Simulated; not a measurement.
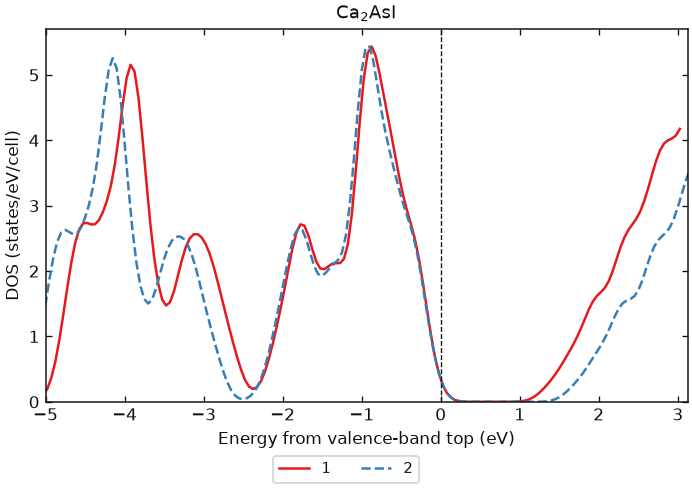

Total densities of states of Ca2AsI, space group C2/m, 4 atoms in the cell, uniaxial (y) strain −4.3%, by two methods on the same cell. The curves are built from the levels of the k mesh with Gaussians 0.3 eV wide, which also blur the band edges. Each is counted from its own valence-band top.

Which curve is which? The methods: r2SCAN, PBE.

1 is PBE; 2 is r2SCAN. PBE gives a gap of 1.27 eV and r2SCAN gives a gap of 1.59 eV.

Settings. PBE: DFT, PBE, plane waves, PAW, no spin polarisation, 8×8×8 k mesh, 420 eV cutoff, Fermi-Dirac smearing of 0.02 eV. r2SCAN: DFT, r2SCAN, plane waves, PAW, no spin polarisation, 8×8×8 k mesh, 500 eV cutoff.

Spin-orbit coupling is left out, which matters for I.

Time and hardware: of two timed runs behind this (inputs of 4 atoms), the shorter needed 18 s of wall time and the longer 42 s, on 4 threads of Arm Neoverse N1. The hosts were shared with other jobs. The program was a development build.
